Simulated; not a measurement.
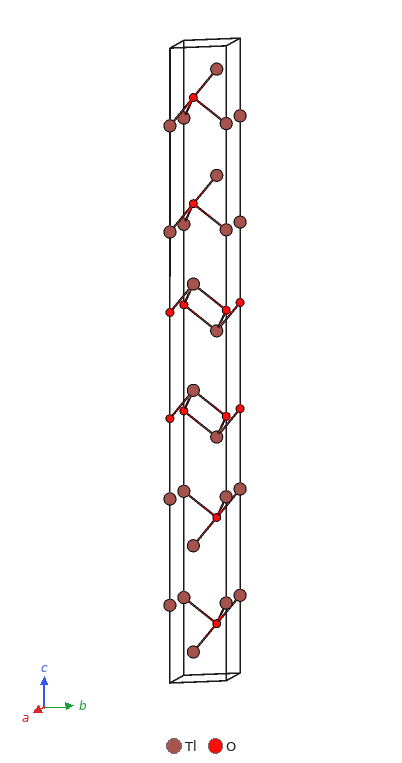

The image is a ball-and-stick drawing of a crystal, viewed slightly off an axis. The parallelepiped is the drawn cell (a repeat of the simulation cell).

The composition is Tl₂O.

Q: What is the coordination of Tl?

A: Each Tl has three O in a trigonal pyramidal arrangement.

Q: Describe the connectivity.

A: The bonds build Tl2O layers parallel to (001).

The model was built from a structure listed in the Materials Project. Earlier steps of the study may have refined or changed the cell and positions. The program was used for an electronic-structure calculation on it.

Run time: the PBE single point behind this (6 atoms in its input) needed 4.5 s (wall time) on 4 threads of Arm Neoverse N1, with a peak memory of 0.48 GiB. The host was shared, so the time is rough. The program was a development build.
